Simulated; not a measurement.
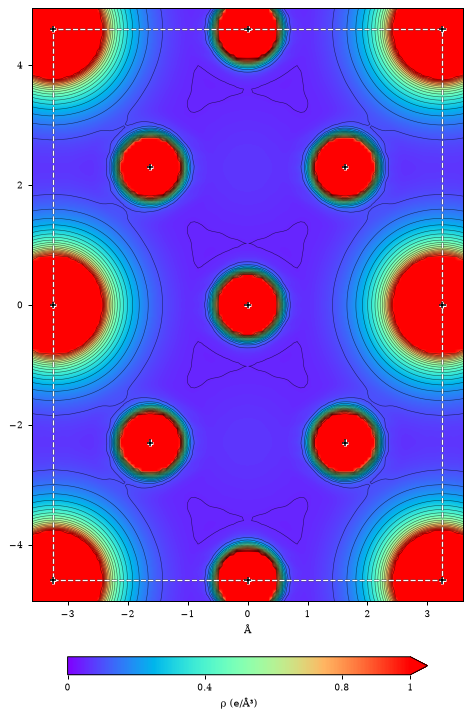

The valence electron density on a plane through atoms (crosses mark nuclei in the plane).

Computed with Kohn-Sham DFT of a periodic cell, PBE, built-in PAW.

Candidates:
A. Yb, a = 5.49 Å, b = 5.49 Å, c = 5.49 Å, α = 90.00°, β = 90.00°, γ = 90.00°. Space group Fm-3m; computed pressure about −2 GPa in this cell; no Hubbard U on the f states and no spin–orbit coupling; the program warned that a starting moment wasn't kept; spin-polarised, but the moments vanished.
B. Li3Sb, a = 6.50 Å, b = 6.50 Å, c = 6.50 Å, α = 90.00°, β = 90.00°, γ = 90.00°. Space group Fm-3m; a structure from a database of computed crystals, not necessarily the ambient phase.

### Which candidate gave the map?

Candidate B: Li3Sb on the (101) plane of the conventional cell, which holds Sb and Li. Li–Sb (2.82 Å): ρ at the midpoint is about 0.22 e/Å³. Li–Sb (3.25 Å): ρ is about 0.14 e/Å³ halfway.

Cost: of two timed runs behind this (PBE single point), the shorter needed 1 s of wall time and the longer 4.9 s, on 1 to 2 threads of Arm Neoverse V2 or Intel Xeon at 2.3 GHz. The hosts were shared, so the times are rough. The program was a development build.
